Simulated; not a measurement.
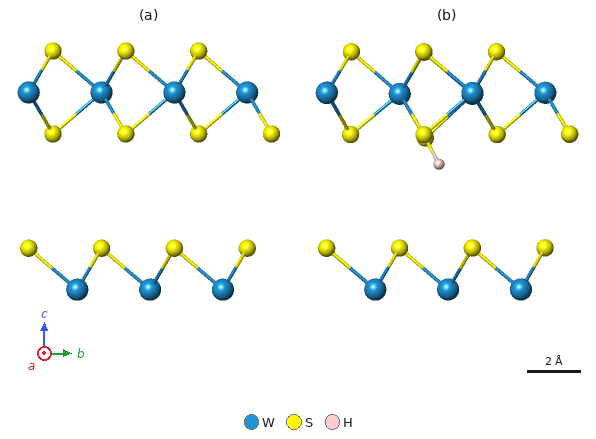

Left: perfect WS2. Right: the same region with one point defect, after relaxing the atoms in a supercell of 72 sites. Style: ball-and-stick. Shown: the atoms within 6.0 Å of one point, in a slice 5.0 Å thick across the line of sight, along the a axis.

Computed with DFT PBE, scalar-relativistic, plane waves, PAW. Settings: plane-wave cutoff 420 eV; k-point mesh 1 × 1 × 1; occupations gaussian; smearing width 0.01 eV; collinear spin. The cell is small and the k-mesh coarse, so the numbers are rough. The axes drawn are those of the host's conventional cell.

Which defect is it?

An extra hydrogen atom is put between the host's atoms (an interstitial).

The charge state of the cell is 0.

What does the relaxation do around it?

The H atom starts at a place that has, in the undisturbed host, about 6 S at 2.81 to 2.87 Å around it and ends with 1 S at 1.43 Å. Of the host's atoms, a sulfur atom moves furthest from its site, by 0.19 Å. The H atom itself moves about 1.20 Å from where it was put, the exact value depending on how a shift of the host is counted. The cell's net moment is 1.00 μB. Relaxing the atoms from the host's sites lowers the energy by 0.41 eV. At a tolerance of 0.02 Å the relaxed supercell has space group Cm.

Wall time of the runs, where recorded: PBE single point (72 atoms), 21 s on 4 threads of Arm Neoverse V1; PBE relaxation (73 atoms), 7.2 min on 4 threads of Intel Xeon at 2.8 GHz (Skylake/Cascade Lake). This isn't a like-for-like benchmark. The machines were shared, so the times are rough. The program was a development build.
